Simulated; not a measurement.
Single-point calculation of YHf26N27 (charge −1) (part 2 of 3)

Continued. System: YHf26N27 (defect cell, 54 atoms in the cell, total charge −1). Method: DFT PBE, scalar-relativistic, plane waves, PAW, spin-polarised; cutoff 420 eV, 2×2×2 k-mesh, Gaussian smearing of 0.05 eV, collinear spins. The structure derives from an entry of the Crystallography Open Database.

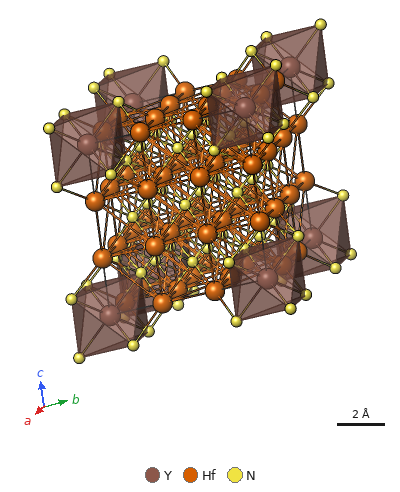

The input geometry (polyhedral view of the cell of the calculation, seen slightly off an axis; polyhedra are completed across the faces of the cell). An atom can appear more than once, as a periodic image.

### Output, continued
```
  k-point 0 ↑: bands = ["-38.9886", "-38.9635", "-38.9528", "-38.9528", "-38.9527", "-38.9441", "-38.9440", "-38.9440", "-38.9321", "-38.9320", ... 285 levels left out ..., "11.2543", "11.2634", "11.2636", "11.2712", "11.2712", "11.2713", "11.2714", "11.2714", "11.2715", "11.2770", "11.2776", "11.2777", "11.2778", "11.2801", "11.2801", "11.2802", "11.2892", "11.2893", "11.2901", "11.2902", "11.2902", "11.3152", "16.0725", "16.1010", "16.1016", "16.1018", "16.1428", "16.1430", "16.1433",
      "16.1768", "16.5992", "16.5993", "16.5997", "16.6067", "16.6068", "16.6503", "16.6504", "16.6507", "16.6985", "16.6987", "16.6994", "16.8992", "17.1036", "17.1038", "17.1545", "17.1545", "17.1549", "17.4745", "18.0260", "18.0262", "18.0266", "18.0480", "18.0484", "18.0590", "18.0595", "18.0598", "18.0963", "18.0964", "18.0966", "18.1153", "18.1156", "18.1157", "18.1396", "18.1397", "18.1397", "18.1518", "18.1585", "18.1590", "18.1607",
      "18.1611", "18.2491", "18.2492", "18.2495", "18.2512", "18.2515", "18.2517", "18.3128", "18.3133", "18.3135", "18.3138", "18.3283", "18.3285", "18.3288", "18.5586", "18.5590", "18.5591", "18.6403", "18.6413", "19.9303", "19.9305", "19.9306", "19.9469", "19.9472", "19.9476", "20.0226", "20.0232", "20.0233", "20.0913", "20.0915", "20.0922", "20.5134", "20.5366", "20.5372", "20.6755", "20.6759", "20.6761", "20.8513", "20.8513", "20.8513",
      "23.4277", "23.4278", "23.4279", "24.2678", "24.2686", "24.2689", "24.2812", "24.2814", "24.3585", "24.3687", "24.3698", "24.3704", "24.4214", "24.4218", "24.4227", "25.0809", "25.1146", "25.1160", "25.1162", "25.1409", "25.1856", "25.1861", "25.1869", "25.6551", "25.7624", "25.7626", "26.0964", "26.0973", "26.0974", "26.1218", "26.1223", "26.1239", "26.1248", "26.1253", "26.1256", "26.1263", "26.1465", "26.1467", "26.1477", "26.2880",
      "26.2882", "26.2887", "26.8429", "26.8437", "26.8438", "26.8764", "26.8773", "26.8902", "26.9702", "26.9709", "26.9711", "26.9990", "26.9993", "27.0003", "27.2107", "27.2110", "27.2111", "27.2495", "27.4377", "27.4380", "27.4858", "27.4991", "27.4994", "27.5000", "27.5004", "27.5008", "27.5427", "27.5428", "27.5435", "27.7787", "27.7791", "27.7794", "27.9078", "27.9082", "27.9084", "28.0414", "28.0417", "28.1447", "28.3069", "28.3072",
      "28.3073", "28.3308", "28.3311", "28.3314", "28.3897", "28.3899", "28.3903", "28.8002", "28.8006", "28.8008", "29.1218"]
  k-point 1 ↑: bands = ["-38.9771", "-38.9770", "-38.9493", "-38.9492", "-38.9492", "-38.9486", "-38.9486", "-38.9482", "-38.9361", "-38.9321", ... 285 levels left out ..., "11.2623", "11.2651", "11.2653", "11.2669", "11.2669", "11.2680", "11.2697", "11.2698", "11.2706", "11.2737", "11.2737", "11.2759", "11.2820", "11.2821", "11.2907", "11.2920", "11.2920", "11.2927", "11.3046", "11.3046", "11.3178", "11.3910", "14.8637", "15.7293", "15.7294", "15.7461", "15.7942", "15.7944", "15.8909",
      "16.6414", "16.6455", "16.6457", "16.6574", "16.6767", "16.6772", "16.6824", "16.7209", "16.7212", "16.7378", "16.7382", "17.0996", "17.5373", "17.5374", "17.5785", "17.5786", "17.5944", "17.6745", "17.6749", "17.7574", "17.7606", "17.7609", "17.7973", "17.8083", "17.8257", "17.8259", "18.0949", "18.1282", "18.1285", "18.1429", "18.1432", "18.1571", "18.1962", "18.1967", "18.2194", "18.2195", "18.2222", "18.2253", "18.2504", "18.2535",
      "18.3330", "18.3332", "18.4393", "18.4402", "18.4756", "18.4762", "18.5211", "18.5213", "18.5534", "18.6431", "18.6469", "18.7505", "18.7803", "18.7813", "18.8098", "18.8107", "18.9079", "18.9663", "19.1606", "19.1625", "19.1633", "19.1637", "19.2378", "19.2384", "19.3053", "19.3745", "19.3751", "19.4083", "19.4287", "19.4288", "19.5968", "19.5970", "19.6829", "19.6833", "21.8133", "21.8564", "21.8851", "21.8860", "21.9015", "21.9020",
      "22.6868", "22.6872", "22.6984", "22.7230", "22.7238", "22.7938", "23.9077", "23.9382", "24.2051", "24.2053", "24.3237", "24.3240", "25.0222", "25.0744", "25.0749", "25.1343", "25.1351", "25.1576", "25.2281", "25.2285", "25.3109", "25.3111", "25.3695", "25.4127", "25.5013", "25.5216", "25.5229", "25.6188", "25.6202", "25.6646", "26.2700", "26.2705", "26.2786", "26.3278", "26.4233", "26.4241", "26.8315", "26.8779", "26.8785", "26.8804",
      "26.8809", "26.9181", "26.9541", "26.9545", "26.9879", "26.9998", "27.0254", "27.0525", "27.0671", "27.0679", "27.0898", "27.0904", "27.2129", "27.2134", "27.2225", "27.2630", "27.3060", "27.5472", "27.5475", "27.5668", "27.5670", "27.5810", "27.5811", "28.1220", "28.1225", "28.1300", "28.1305", "28.1416", "28.1893", "28.2403", "28.2459", "28.2645", "28.3129", "28.3136", "28.3144", "28.3178", "28.3192", "28.3614", "28.3620", "28.3865",
      "28.3875", "28.4364", "28.6245", "28.6418", "28.6420", "28.6426", "28.6430", "28.6909", "28.7026", "28.7031", "28.7468"]
  k-point 2 ↑: bands = ["-38.9771", "-38.9770", "-38.9493", "-38.9492", "-38.9491", "-38.9487", "-38.9486", "-38.9482", "-38.9361", "-38.9321", ... 285 levels left out ..., "11.2623", "11.2651", "11.2653", "11.2669", "11.2669", "11.2680", "11.2697", "11.2698", "11.2706", "11.2737", "11.2737", "11.2759", "11.2820", "11.2821", "11.2907", "11.2919", "11.2920", "11.2927", "11.3046", "11.3046", "11.3178", "11.3910", "14.8636", "15.7292", "15.7294", "15.7460", "15.7942", "15.7944", "15.8911",
      "16.6413", "16.6456", "16.6459", "16.6571", "16.6769", "16.6773", "16.6826", "16.7205", "16.7209", "16.7378", "16.7380", "17.1001", "17.5373", "17.5374", "17.5783", "17.5785", "17.5947", "17.6746", "17.6748", "17.7574", "17.7608", "17.7608", "17.7975", "17.8081", "17.8258", "17.8260", "18.0952", "18.1279", "18.1280", "18.1431", "18.1433", "18.1578", "18.1963", "18.1967", "18.2190", "18.2193", "18.2229", "18.2254", "18.2501", "18.2532",
      "18.3327", "18.3330", "18.4394", "18.4402", "18.4758", "18.4762", "18.5211", "18.5216", "18.5541", "18.6426", "18.6468", "18.7509", "18.7804", "18.7816", "18.8092", "18.8098", "18.9071", "18.9668", "19.1609", "19.1625", "19.1629", "19.1632", "19.2381", "19.2383", "19.3050", "19.3747", "19.3753", "19.4086", "19.4286", "19.4288", "19.5977", "19.5979", "19.6822", "19.6826", "21.8133", "21.8558", "21.8855", "21.8859", "21.9014", "21.9023",
      "22.6859", "22.6869", "22.6983", "22.7233", "22.7238", "22.7949", "23.9072", "23.9388", "24.2048", "24.2051", "24.3241", "24.3245", "25.0219", "25.0744", "25.0751", "25.1340", "25.1348", "25.1576", "25.2282", "25.2289", "25.3113", "25.3118", "25.3690", "25.4124", "25.5010", "25.5219", "25.5221", "25.6189", "25.6202", "25.6647", "26.2700", "26.2707", "26.2783", "26.3274", "26.4238", "26.4239", "26.8316", "26.8780", "26.8783", "26.8800",
      "26.8807", "26.9181", "26.9541", "26.9545", "26.9880", "26.9993", "27.0253", "27.0523", "27.0673", "27.0684", "27.0901", "27.0905", "27.2128", "27.2136", "27.2227", "27.2622", "27.3068", "27.5472", "27.5476", "27.5659", "27.5662", "27.5818", "27.5821", "28.1220", "28.1231", "28.1295", "28.1305", "28.1414", "28.1892", "28.2394", "28.2465", "28.2643", "28.3128", "28.3143", "28.3147", "28.3185", "28.3190", "28.3612", "28.3615", "28.3866",
      "28.3873", "28.4365", "28.6244", "28.6416", "28.6420", "28.6425", "28.6429", "28.6907", "28.7027", "28.7029", "28.7465"]
  k-point 7 ↓: bands = ["-38.9771", "-38.9770", "-38.9493", "-38.9492", "-38.9492", "-38.9487", "-38.9486", "-38.9482", "-38.9361", "-38.9321", ... 285 levels left out ..., "11.2623", "11.2651", "11.2653", "11.2669", "11.2669", "11.2680", "11.2697", "11.2698", "11.2706", "11.2737", "11.2737", "11.2759", "11.2820", "11.2821", "11.2907", "11.2920", "11.2921", "11.2927", "11.3046", "11.3046", "11.3178", "11.3910", "14.8636", "15.7294", "15.7296", "15.7460", "15.7939", "15.7944", "15.8910",
      "16.6414", "16.6452", "16.6458", "16.6573", "16.6767", "16.6771", "16.6825", "16.7209", "16.7211", "16.7380", "16.7383", "17.1002", "17.5373", "17.5374", "17.5783", "17.5785", "17.5946", "17.6747", "17.6750", "17.7572", "17.7605", "17.7610", "17.7971", "17.8085", "17.8257", "17.8259", "18.0953", "18.1278", "18.1282", "18.1425", "18.1429", "18.1576", "18.1966", "18.1968", "18.2197", "18.2198", "18.2219", "18.2253", "18.2504", "18.2533",
      "18.3329", "18.3334", "18.4388", "18.4399", "18.4754", "18.4763", "18.5215", "18.5219", "18.5535", "18.6429", "18.6463", "18.7507", "18.7803", "18.7809", "18.8096", "18.8101", "18.9074", "18.9674", "19.1607", "19.1624", "19.1629", "19.1630", "19.2384", "19.2387", "19.3053", "19.3746", "19.3750", "19.4085", "19.4286", "19.4290", "19.5976", "19.5978", "19.6822", "19.6826", "21.8128", "21.8566", "21.8853", "21.8862", "21.9009", "21.9022",
      "22.6863", "22.6872", "22.6983", "22.7233", "22.7238", "22.7943", "23.9072", "23.9388", "24.2048", "24.2053", "24.3238", "24.3244", "25.0220", "25.0745", "25.0750", "25.1344", "25.1350", "25.1576", "25.2285", "25.2289", "25.3113", "25.3120", "25.3693", "25.4122", "25.5016", "25.5218", "25.5228", "25.6187", "25.6194", "25.6635", "26.2700", "26.2707", "26.2784", "26.3279", "26.4233", "26.4240", "26.8316", "26.8780", "26.8787", "26.8801",
      "26.8805", "26.9184", "26.9542", "26.9548", "26.9873", "26.9992", "27.0255", "27.0522", "27.0667", "27.0678", "27.0901", "27.0903", "27.2129", "27.2138", "27.2231", "27.2621", "27.3072", "27.5473", "27.5476", "27.5660", "27.5660", "27.5820", "27.5821", "28.1218", "28.1226", "28.1299", "28.1307", "28.1413", "28.1893", "28.2398", "28.2461", "28.2647", "28.3131", "28.3136", "28.3145", "28.3183", "28.3189", "28.3612", "28.3619", "28.3868",
      "28.3871", "28.4363", "28.6245", "28.6414", "28.6419", "28.6425", "28.6429", "28.6909", "28.7026", "28.7029", "28.7467"]
--- Löwdin populations: 54 sites ---
  site symbol       q [e]    m [muB]
     0      Y     10.6333    -0.0000
     1     Hf     25.2854    -0.0000
     2     Hf     25.2855    -0.0000
     3     Hf     25.2857    -0.0000
     4     Hf     25.3012    -0.0000
     5     Hf     25.2857    -0.0000
     6     Hf     25.2858    -0.0000
     7     Hf     25.2855    -0.0000
     8     Hf     25.3010    -0.0000
     9     Hf     25.2855    -0.0000
    10     Hf     25.3009    -0.0000
    11     Hf     25.2853    -0.0000
    12     Hf     25.3010    -0.0000
    13     Hf     25.3010    -0.0000
    14     Hf     25.3057     0.0000
    15     Hf     25.2854    -0.0000
    16     Hf     25.3053     0.0000
    17     Hf     25.3055     0.0000
    18     Hf     25.2856    -0.0000
    19     Hf     25.2853    -0.0000
    20     Hf     25.3011    -0.0000
    21     Hf     25.2856    -0.0000
    22     Hf     25.3055     0.0000
    23     Hf     25.3056     0.0000
    24     Hf     25.3010    -0.0000
    25     Hf     25.3056     0.0000
    26     Hf     25.3009    -0.0000
    27      N      5.6741     0.0000
    28      N      5.6742     0.0000
    29      N      5.6698     0.0000
    30      N      5.6741     0.0000
    31      N      5.6759    -0.0000
    32      N      5.6757    -0.0000
    33      N      5.6702     0.0000
    34      N      5.6759    -0.0000
    35      N      5.6700     0.0000
    36      N      5.6742     0.0000
    37      N      5.6760    -0.0000
    38      N      5.6757    -0.0000
    39      N      5.6758    -0.0000
    40      N      5.6707    -0.0000
    41      N      5.6759    -0.0000
    42      N      5.6759    -0.0000
    43      N      5.6761    -0.0000
    44      N      5.6742     0.0000
    45      N      5.6699     0.0000
    46      N      5.6758    -0.0000
    47      N      5.6699     0.0000
    48      N      5.6758    -0.0000
    49      N      5.6756    -0.0000
    50      N      5.6743     0.0000
    51      N      5.6700     0.0000
    52      N      5.6742     0.0000
    53      N      5.6741     0.0000
  spilling = 0.001829 (of n_electrons = 823.000000)
--- Bader charges: 54 sites ---
  site symbol  charge [e]  shift [e]    m [muB]
     0      Y      1.6412     0.0002     0.0000
     1     Hf      1.9147     0.0025     0.0000
     2     Hf      1.9145     0.0025     0.0000
     3     Hf      1.9141     0.0025     0.0000
     4     Hf      1.9132     0.0025     0.0000
     5     Hf      1.9142     0.0025     0.0000
     6     Hf      1.9139     0.0025     0.0000
     7     Hf      1.9145     0.0025     0.0000
     8     Hf      1.9134     0.0025     0.0000
     9     Hf      1.9143     0.0025     0.0000
    10     Hf      1.9138     0.0025     0.0000
    11     Hf      1.9149     0.0025     0.0000
    12     Hf      1.9135     0.0025     0.0000
    13     Hf      1.9136     0.0025     0.0000
    14     Hf      1.9235     0.0028     0.0000
    15     Hf      1.9145     0.0025     0.0000
    16     Hf      1.9242     0.0028     0.0000
    17     Hf      1.9239     0.0028     0.0000
    18     Hf      1.9143     0.0025     0.0000
    19     Hf      1.9148     0.0025     0.0000
    20     Hf      1.9132     0.0025     0.0000
    21     Hf      1.9142     0.0025     0.0000
    22     Hf      1.9239     0.0028     0.0000
    23     Hf      1.9239     0.0028     0.0000
    24     Hf      1.9134     0.0025     0.0000
    25     Hf      1.9237     0.0028     0.0000
    26     Hf      1.9138     0.0025     0.0000
    27      N     -1.9490     0.0025     0.0000
    28      N     -1.9490     0.0025     0.0000
    29      N     -1.9326     0.0022     0.0000
    30      N     -1.9491     0.0025     0.0000
    31      N     -1.9430     0.0025     0.0000
    32      N     -1.9432     0.0025     0.0000
    33      N     -1.9323     0.0023     0.0000
    34      N     -1.9430     0.0025     0.0000
    35      N     -1.9325     0.0022     0.0000
    36      N     -1.9490     0.0025     0.0000
    37      N     -1.9430     0.0025     0.0000
    38      N     -1.9431     0.0025     0.0000
    39      N     -1.9431     0.0025     0.0000
    40      N     -1.9612     0.0028     0.0000
    41      N     -1.9430     0.0025     0.0000
    42      N     -1.9430     0.0025     0.0000
    43      N     -1.9429     0.0025     0.0000
    44      N     -1.9490     0.0025     0.0000
    45      N     -1.9325     0.0022     0.0000
    46      N     -1.9430     0.0025     0.0000
    47      N     -1.9326     0.0022     0.0000
    48      N     -1.9431     0.0025     0.0000
    49      N     -1.9432     0.0025     0.0000
    50      N     -1.9490     0.0025     0.0000
    51      N     -1.9326     0.0022     0.0000
    52      N     -1.9490     0.0025     0.0000
    53      N     -1.9490     0.0025     0.0000
  estimated error of the sums over rays = 7.2e-4 e
```

This output came from the following input.

The run behind this (54 atoms in its input) took 2 min of wall time on 8 threads of Intel Xeon 6975P-C (Granite Rapids), with a peak memory of 11 GiB. Launch command: `dft run input.yaml --threads 8 --pin off --max-ram 16384MiB --backend cpu --events-out ev --progress --plain --runs-dir out`. The host was shared, and the program was a development build.
